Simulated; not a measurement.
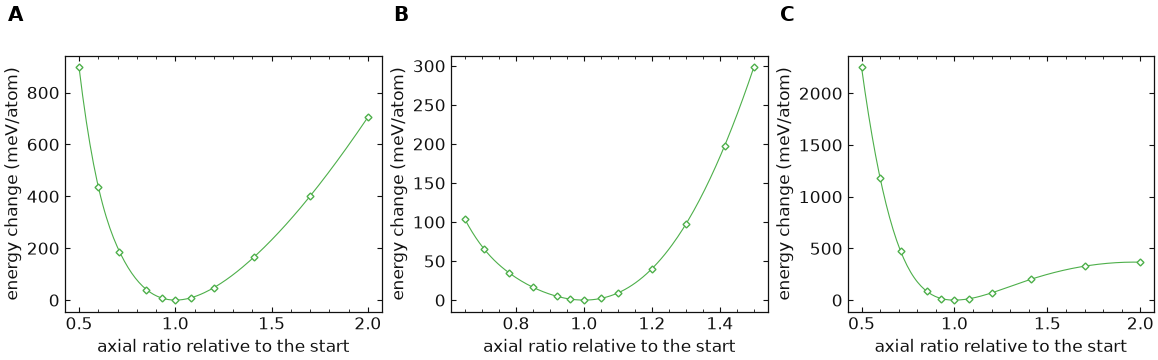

Each panel shows the energy change against relative axial ratio for one of these solids: CdS, F-43m (No. 216), 24.6 Å³/atom, path tetragonal; RbCaH₃, Pm-3m (No. 221), 18.8 Å³/atom, path trigonal; Sr, Im-3m (No. 229), 57.0 Å³/atom, path trigonal.

Calculation: deformation of a crystal at fixed volume, lengths along the axis scaled against those across it, fractional coordinates fixed, by plane-wave density functional theory with PAW datasets, free energies less that of the undisturbed cell, pressure positive in compression; scalar-relativistic. Level: r2SCAN, no spin polarisation.

Match the panels to the solids.

A is RbCaH₃ (energy change from 0 meV/atom to 897 meV/atom); B is CdS (energy change from 0 meV/atom to 298 meV/atom); C is Sr (energy change from 0 meV/atom to 2251 meV/atom).

For CdS, limits of the calculation: gap closes along the scan on a mesh chosen for the insulator; reference crystal is not relaxed.

For RbCaH₃, limits of the calculation: reference crystal is not relaxed.

For Sr, limits of the calculation: reference crystal is not relaxed.

Timing: 35 of the runs behind this (r2SCAN single point) needed 7.9 to 53 s of wall time each (median 18 s), on one thread of Arm Neoverse V1. Launch command: `dft run input.yaml --threads 1 --pin off --max-ram 2560MiB --backend cpu --events-out ev --progress --plain --runs-dir out`. The hosts were shared, so the times are rough. The program was a development build.
